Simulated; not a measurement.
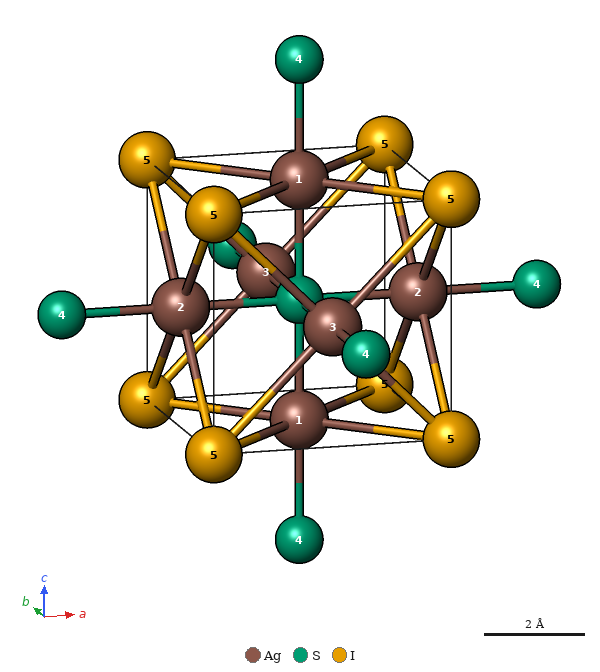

Reference structure: solid Ag3SI (built on the measured structure type) at its r2SCAN-relaxed geometry. Style: ball-and-stick. Shown: the cell of the calculation, slightly off an axis.

All numbers below come from DFT, r2SCAN, plane waves, PAW. Settings: plane-wave cutoff 500 eV; k-point mesh 6 × 6 × 6; occupations fixed; no spin polarisation.

The variant: The cell is strained by 0.0 % along c and +0.8 % across it (volume +1.7 %). The atoms were relaxed with r2SCAN under that strain, and this is a single point on that geometry.

The input:
```yaml
crystal:
  lattice:
    - [5.0022338009, 0.0, 0.0]
    - [0.0, 5.0022338009, 0.0]
    - [0.0, 0.0, 4.9600731789]
  atoms:
    - { symbol: Ag, position: [0.5, 0.5, 0.0] }
    - { symbol: Ag, position: [0.0, 0.5, 0.5] }
    - { symbol: Ag, position: [0.5, 0.0, 0.5] }
    - { symbol: S, position: [0.5, 0.5, 0.5] }
    - { symbol: I, position: [0.0, 0.0, 0.0] }
kpoints:
  mp_grid: { grid: [6, 6, 6] }
  band_path:
    path: [[0.0, 0.0, 0.0], [0.0, 0.5, 0.0], [0.5, 0.5, 0.0], [0.5, 0.5, 0.5]]
    npoints: 1
hamiltonian:
  xc: r2scan
scf:
  occupations: { method: fixed }
  n_extra_bands: 5
output:
  forces: true
  stress: true
  eigenvalues: true
```

Run as
```bash
dft run input.yaml --threads 4 --pin off --max-ram 4608MiB --backend cpu --events-out ev --progress --plain --runs-dir out
```

What does the calculation give for the changed structure?

Some distances before and after: Ag–I 3.507 → 3.522 to 3.537 Å, Ag–S 2.480 → 2.480 to 2.501 Å. The space group (tolerance 0.01 Å) goes from Pm-3m (No. 221) to P4/mmm (No. 123). It costs 1.2 meV per atom. Pressure: 0.0 GPa before, −0.8 GPa after. The principal stresses (compression positive) are −0.6 GPa along c and −0.9 GPa across it. All forces vanish by symmetry.

Time and hardware: of two timed runs behind this (r2SCAN single point; inputs of 5 atoms), the shorter needed 5.9 s of wall time and the longer 11 s, on 4 threads of Arm Neoverse V1. The hosts were shared, and the program was a development build.
